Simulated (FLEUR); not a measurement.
# NaTiO$_{2}$: 5 runs along one coordinate

System: NaTiO$_{2}$ (R-3m, 4 atoms in the cell).
Method: Kohn-Sham DFT of a periodic cell, LDA, all-electron, no spin polarisation (FLEUR MaX-R8.1 (later development tree)).

The 5 runs differ only in the geometry, by an even scaling of the cell at fixed fractional positions. The structure derives from a Materials Project entry.

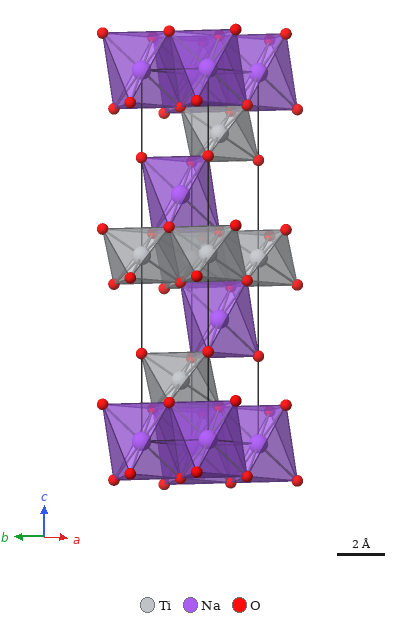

Figure 1. The structure of run 3 (polyhedral view of the cell 3 times as large as that of the calculation, set on its symmetry axes, seen at an oblique angle; polyhedra are completed across the faces of the cell). An atom can appear more than once, as a periodic image.

## Input of run 3
```
<?xml version="1.0" encoding="UTF-8" standalone="no"?>
<fleurInput fleurInputVersion="0.39">
   <comment>
      NaTiO2                                                                                              
   </comment>
   <calculationSetup>
      <cutoffs Kmax="4.92" Gmax="15.3" GmaxXC="15.3" numbands="0"/>
      <scfLoop itmax="60" minDistance="0.00001" maxIterBroyd="15" imix="Anderson" alpha="0.05" precondParam="0.0" spinf="2.0" sdNocoIR="T"/>
      <coreElectrons ctail="T" frcor="F" kcrel="0" coretail_lmax="0"/>
      <xcFunctional name="vwn" relativisticCorrections="F"/>
      <magnetism jspins="1"/>
      <soc l_soc="F" theta="0.0" phi="0.0" spav="F"/>
      <expertModes spex="0" secvar="F"/>
      <geometryOptimization l_f="F" forcealpha="1.0" forcemix="BFGS" epsdisp="0.00001" epsforce="0.00001"/>
      <ldaU l_linMix="F" mixParam="0.05" spinf="1.0"/>
   </calculationSetup>
   <cell>
      <bzIntegration valenceElectrons="33.0" mode="hist" fermiSmearingEnergy="0.00183747">
         <kPointListSelection listName="default-1"/>
         <!-- k-points included here -->
         <xi:include xmlns:xi="http://www.w3.org/2001/XInclude" href="kpts.xml"> </xi:include>
      </bzIntegration>
      <!-- symmetry operations included here -->
      <xi:include xmlns:xi="http://www.w3.org/2001/XInclude" href="sym.xml"> </xi:include>
      <bulkLattice scale="1.0000000000">
         <bravaisMatrix>
            <row-1>    2.8470452221639944     1.6437423253806391    10.2027173099788619</row-1>
            <row-2>   -2.8470452221639944     1.6437423253806391    10.2027173099788619</row-2>
            <row-3>    0.0000000000000000    -3.2874846507612783    10.2027173099788619</row-3>
         </bravaisMatrix>
      </bulkLattice>
   </cell>
   <atomSpecies>
      <species name="Titanium (Ti)" element="Ti" atomicNumber="22">
         <mtSphere radius="1.99" gridPoints="681" logIncrement="0.017"/>
         <atomicCutoffs lmax="8" lnonsphr="8"/>
         <electronConfig flipSpins="F">
            <coreConfig>(1s1/2) (2s1/2) (2p1/2) (2p3/2)</coreConfig>
            <valenceConfig>(3s1/2) (3p1/2) (3p3/2) (4s1/2) (3d3/2) (3d5/2)</valenceConfig>
            <stateOccupation state="(3d3/2)" spinUp="0.400000" spinDown="0.400000"/>
            <stateOccupation state="(3d5/2)" spinUp="0.600000" spinDown="0.600000"/>
         </electronConfig>
         <energyParameters s="4" p="4" d="3" f="4"/>
         <lo type="SCLO" l="0" n="3" eDeriv="0"/>
         <lo type="SCLO" l="1" n="3" eDeriv="0"/>
         <lo type="SCLO" l="1" n="3" eDeriv="1"/>
         <lo type="SCLO" l="2" n="3" eDeriv="2"/>
         <lo type="SCLO" l="3" n="4" eDeriv="2"/>
      </species>
      <species name="Sodium (Na)" element="Na" atomicNumber="11">
         <mtSphere radius="2.46" gridPoints="837" logIncrement="0.014"/>
         <atomicCutoffs lmax="10" lnonsphr="10"/>
         <electronConfig flipSpins="F">
            <coreConfig>(1s1/2)</coreConfig>
            <valenceConfig>(2s1/2) (2p1/2) (2p3/2) (3s1/2)</valenceConfig>
            <stateOccupation state="(3s1/2)" spinUp="0.500000" spinDown="0.500000"/>
         </electronConfig>
         <energyParameters s="3" p="2" d="3" f="4"/>
         <lo type="SCLO" l="0" n="2" eDeriv="0"/>
         <lo type="HELO" l="1" n="3" eDeriv="0"/>
         <lo type="HELO" l="1" n="3" eDeriv="1"/>
         <lo type="SCLO" l="2" n="3" eDeriv="2"/>
         <lo type="SCLO" l="3" n="4" eDeriv="2"/>
      </species>
      <species name="Oxygen (O)" element="O" atomicNumber="8">
         <mtSphere radius="1.52" gridPoints="519" logIncrement="0.02"/>
         <atomicCutoffs lmax="8" lnonsphr="8"/>
         <electronConfig flipSpins="F">
            <coreConfig>(1s1/2)</coreConfig>
            <valenceConfig>(2s1/2) (2p1/2) (2p3/2)</valenceConfig>
            <stateOccupation state="(2p1/2)" spinUp="0.666667" spinDown="0.666667"/>
            <stateOccupation state="(2p3/2)" spinUp="1.333333" spinDown="1.333333"/>
         </electronConfig>
         <energyParameters s="2" p="2" d="3" f="4"/>
         <lo type="SCLO" l="0" n="2" eDeriv="2"/>
         <lo type="SCLO" l="1" n="2" eDeriv="2"/>
         <lo type="SCLO" l="2" n="3" eDeriv="2"/>
      </species>
   </atomSpecies>
   <atomGroups>
      <atomGroup species="Titanium (Ti)">
         <relPos label="                   1">1.000/2.000 1.000/2.000 1.000/2.000</relPos>
         <force calculate="T" relaxXYZ="TTT"/>
      </atomGroup>
      <atomGroup species="Sodium (Na)">
         <relPos label="                   2">.0000000000 .0000000000 .0000000000</relPos>
         <force calculate="T" relaxXYZ="TTT"/>
      </atomGroup>
      <atomGroup species="Oxygen (O)">
         <relPos label="                   3">.2361963900 .2361963900 .2361963900</relPos>
         <relPos label="                   4">-.2361963900 -.2361963900 -.2361963900</relPos>
         <force calculate="T" relaxXYZ="TTT"/>
      </atomGroup>
   </atomGroups>
   <output dos="F" band="F" slice="F">
      <checks vchk="F" cdinf="F"/>
      <bandDOS minEnergy="-.5*Htr" maxEnergy="0.5*Htr" sigma="0.015" storeEVData="T"/>
      <vacuumDOS vacdos="F" integ="F" star="F" nstars="0" locx1="0.0" locy1="0.0" locx2="0.0" locy2="0.0" nstm="0" tworkf="0.0"/>
      <unfoldingBand unfoldBand="F" supercellX="1" supercellY="1" supercellZ="1"/>
      <plotting iplot="0" polar="F">
         <plot TwoD="T" vec1="  1.0  0.0  0.0" vec2="  0.0  1.0  0.0" vec3="  0.0  0.0  1.0" zero="  0.0  0.0  0.0" file="plot"/>
      </plotting>
      <chargeDensitySlicing numkpt="0" minEigenval="0.0" maxEigenval="0.0" nnne="0" pallst="F"/>
      <specialOutput eonly="F"/>
      <moessbauerParams electricFieldGradient="T" isomerShift="T" coreHyperfine="T" valenceHyperfine="T"/>
      <magneticCircularDichroism mcd="F" energyLo="-10.0" energyUp="0.0"/>
   </output>
  <!-- We include the file relax.xml here to enable relaxations (see documentation) -->
  <xi:include xmlns:xi="http://www.w3.org/2001/XInclude" href="relax.xml"> <xi:fallback/> </xi:include>
</fleurInput>
```

Command:
```bash
inpgen -f crystal.txt -profile fastHighL; fleur_MPI
```

Run 2 has the same physical settings and fractional positions; its lattice vectors (Å) are:
```
   1.486230    0.858075    5.326076
  -1.486230    0.858075    5.326076
   0.000000   -1.716150    5.326076
```

## Results, with one run withheld

| run | volume per atom (Å³) | free energy per atom, from the lowest run given (meV) |
| --- | --- | --- |
| 1 | 9.976 | 0.00 |
| 2 | 10.188 | ? |
| 3 | 10.613 | 19.41 |
| 4 | 11.038 | 52.27 |
| 5 | 11.250 | 73.40 |

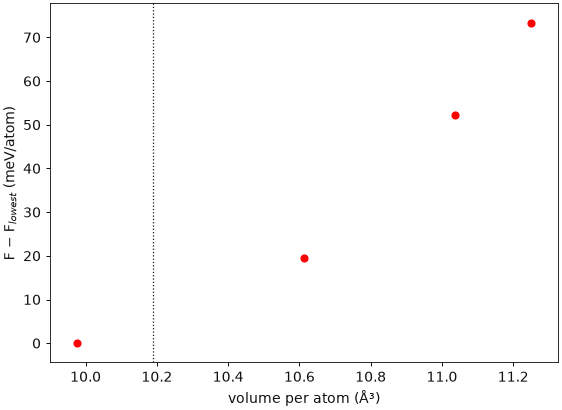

Figure 2. Free energy per atom of the runs given; the dotted line marks run 2.

Fit the runs given and predict run 2.

A quadratic polynomial in V^(−2/3) (the Birch–Murnaghan form), fitted to the 4 runs given, misses them by at most 0.02 meV per atom. With x = V^(−2/3) − 0.20594 Å⁻², it reads F = 25.008 − 5274.7 x + 2.7772e+05 x² (meV per atom). At run 2 it gives 1.92 meV per atom, and the run itself gives 1.87. The fit has its minimum at 10.000 Å³ per atom, where V d²F/dV² gives 184 GPa. Cell shape and fractional positions are held, so this is the stiffness under even scaling; the relaxed bulk modulus wasn't computed.

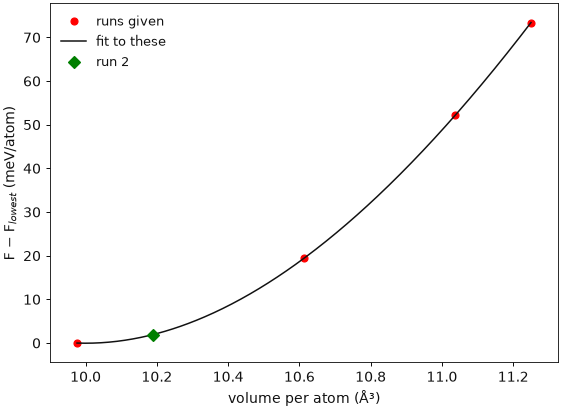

Figure 3. The fit and the withheld run.

## Output (run 2)
```
Welcome to FLEUR        (www.flapw.de)
      MaX-Release 8.1          (www.max-centre.eu)

 ========== k-point set info ==========
 Selected k-point list: default-1
 k-point list type: mesh
 10 x 10 x 10
 Number of k points: 116

 ------------Calculation Setup---------------------------
 Number of MPI-tasks      :            1
 Number of PE/node        :            1
 Number of OMP-threads    :            1
 Most efficient MPI parallelization for:
           1           2           4          29          58         116
 Additional eigenvalue parallelization possible
 Number of basis functions:          720
 Approximate size of matrices (H+S) per k-point:         0.008 GB
 --------------------------------------------------------

 Iteration:     1   Distance:      26.42412717 me/bohr^3

 Iteration:     2   Distance:      21.84824225 me/bohr^3

 Iteration:     3   Distance:       7.19270197 me/bohr^3

 Iteration:     4   Distance:       8.29524886 me/bohr^3

 Iteration:     5   Distance:       5.29525642 me/bohr^3

 Iteration:     6   Distance:       3.30978764 me/bohr^3

 Iteration:     7   Distance:       0.61083854 me/bohr^3

 Iteration:     8   Distance:       0.20695088 me/bohr^3

 Iteration:     9   Distance:       0.16871409 me/bohr^3

 Iteration:    10   Distance:       0.03016400 me/bohr^3

 Iteration:    11   Distance:       0.02291109 me/bohr^3

 Iteration:    12   Distance:       0.00556049 me/bohr^3

 Iteration:    13   Distance:       0.00509591 me/bohr^3

 Iteration:    14   Distance:       0.00057522 me/bohr^3

 Iteration:    15   Distance:       0.00058786 me/bohr^3

 Iteration:    16   Distance:       0.00045680 me/bohr^3

 Iteration:    17   Distance:       0.00013853 me/bohr^3

 Iteration:    18   Distance:       0.00003177 me/bohr^3

 Iteration:    19   Distance:       0.00001091 me/bohr^3

 Iteration:    20   Distance:       0.00000404 me/bohr^3

 ********************************************************************
 Run finished successfully
 Stop message:
   all done
 ********************************************************************
```

Notes: The cell holds an odd number of electrons but the run has no spin polarisation.

Run times: 5 timed runs behind this (LDA equation of state; inputs of 4 atoms) took 7.4 to 9 min of wall time each (median 8 min), on one thread of Arm Neoverse V1. The hosts were shared, so the times are rough.
